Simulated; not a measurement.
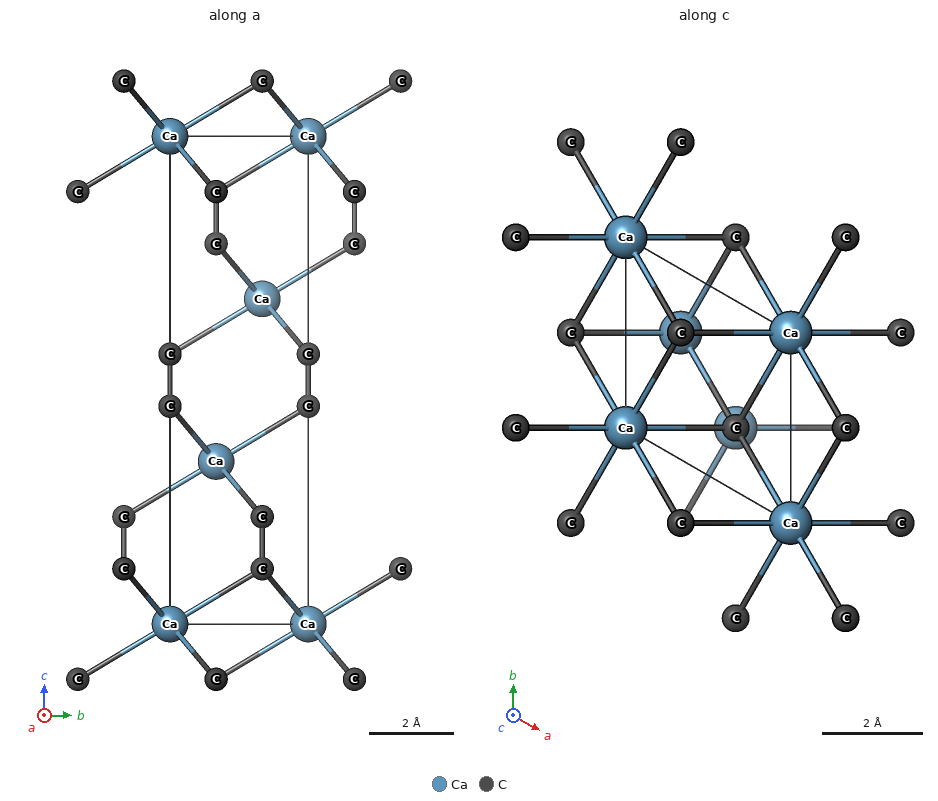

View along the a axis and along the c axis, drawn as a ball-and-stick model. The wireframe shows the conventional unit cell. Some neighbours outside the box are added.

CaC2, space group R-3m (No. 166), a = 3.85 Å, b = 3.85 Å, c = 11.75 Å, α = 90.00°, β = 90.00°, γ = 120.00°.

Computational set-up: DFT PBEsol, scalar-relativistic, plane waves, PAW, a 420 eV plane-wave basis, k-points about 0.22 Å⁻¹ apart, Gaussian smearing of 0.02 eV, no spin polarisation.

What is the band gap, if any?

Answer. A semiconductor at this level, with a gap of 2.54 eV.

What pressure does the calculation give for this cell?

Answer. The computed pressure is -1.0 GPa (stretched: it would shrink).

Starting structure: a structure listed in the Materials Project. Earlier steps of the study may have refined or changed the cell and positions. The program was used for an electronic-structure calculation on it.

The run behind this (3 atoms in its input) needed 2.2 s (wall time) on one thread (processor not recorded). The program was a development build.
